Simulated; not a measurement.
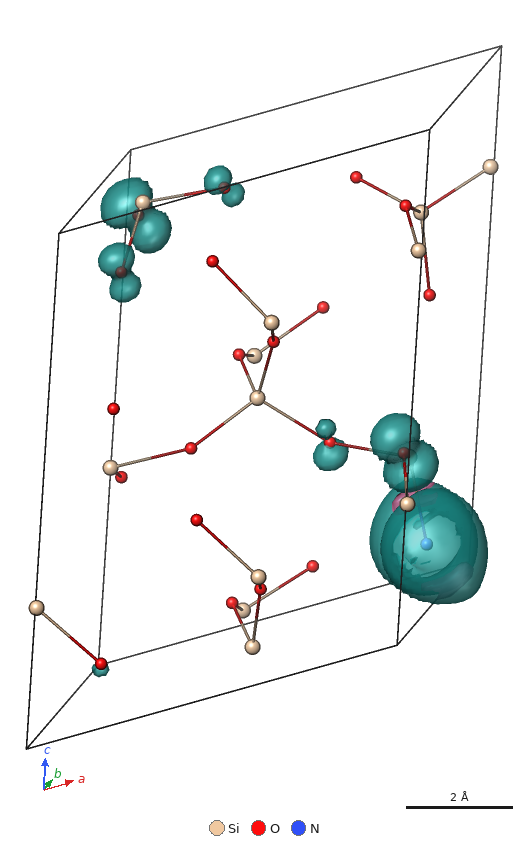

Figure 1: Si12NO22 (cell with a defect). Isosurfaces of the spin density at +0.015 (teal) and −0.015 e/Å³ (pink), seen slightly off an axis. Sticks mark near contacts.

PAW files of the earlier set (soft_1); spin-polarised.

Method: DFT PBE-D3(BJ), scalar-relativistic, plane waves, PAW.

Core electrons are frozen (PAW), and the valence fields are smoothed inside the atomic spheres.

```xyz
35
Lattice="-2.4590 4.2591 5.4070 4.9180 0.0000 5.4070 4.9180 8.5182 0.0000" Properties=species:S:1:pos:R:3 pbc="T T T"
Si    7.1039    8.5652    3.6969
Si    3.8200    2.0048    7.2374
Si    1.3828    2.3216    0.0662
O     6.0904    9.5241    4.5268
O     0.4097    1.7944    1.2645
O     0.9163    3.6201    4.7325
O     0.3352    7.0425    6.1718
O     3.8161    3.1209    8.4283
Si    4.6870    4.0865    3.4354
Si    6.2107    6.2106    7.0945
Si    1.3460   10.7526    5.3627
O     3.6501    5.1435    4.1723
O     2.8163    6.0026    1.1554
O     3.2113    9.1710    7.8191
O     3.2120    7.7217    4.6118
O     2.8285   11.0306    5.9693
O     6.1787    7.4183    8.1897
Si   -0.0882    4.2433    3.6269
Si    1.4124    6.5656    7.3464
Si    3.7252    6.3428    5.2915
O     3.9791    5.4003    9.7727
O     2.7890    6.0547    6.5988
O     0.7998    4.8366    2.3989
O     5.6381    3.5647    4.6734
O     5.2518    6.5564    5.8262
N     0.6874    5.1561    7.9854
Si    2.2842    8.4572    3.5073
Si    3.7369   10.5943    7.2508
Si    1.3266    2.2750    5.5257
O     6.3032    9.6020    9.6282
O     5.2923   10.4778    6.7997
O     3.2739    9.1067    2.3935
O     8.1721    7.8784    4.7178
O     2.8625    2.4932    6.0134
O     6.1151    7.4793    2.9935
```

**Which atoms carry the moments, and with what signs?**

The largest spin moments sit on N: +0.5 μB in one cell of 35 atoms, with smaller moments on other sites: O (up to +0.05 μB): with much of the spin spread outside that site. The cell of the calculation (35 atoms) carries 1.0 μB of net spin moment.

A run of the PBE-D3(BJ) relaxation behind this (35 atoms in its input) needed 3.9 min of wall time on 4 threads of Arm Neoverse V2, with a peak memory of 1.8 GiB. The command was `dft run input.yaml --threads 4 --pin off --max-ram 10240MiB --backend cpu --events-out ev --progress --plain --runs-dir out`. The host was shared, so the time is rough. The program was a development build.
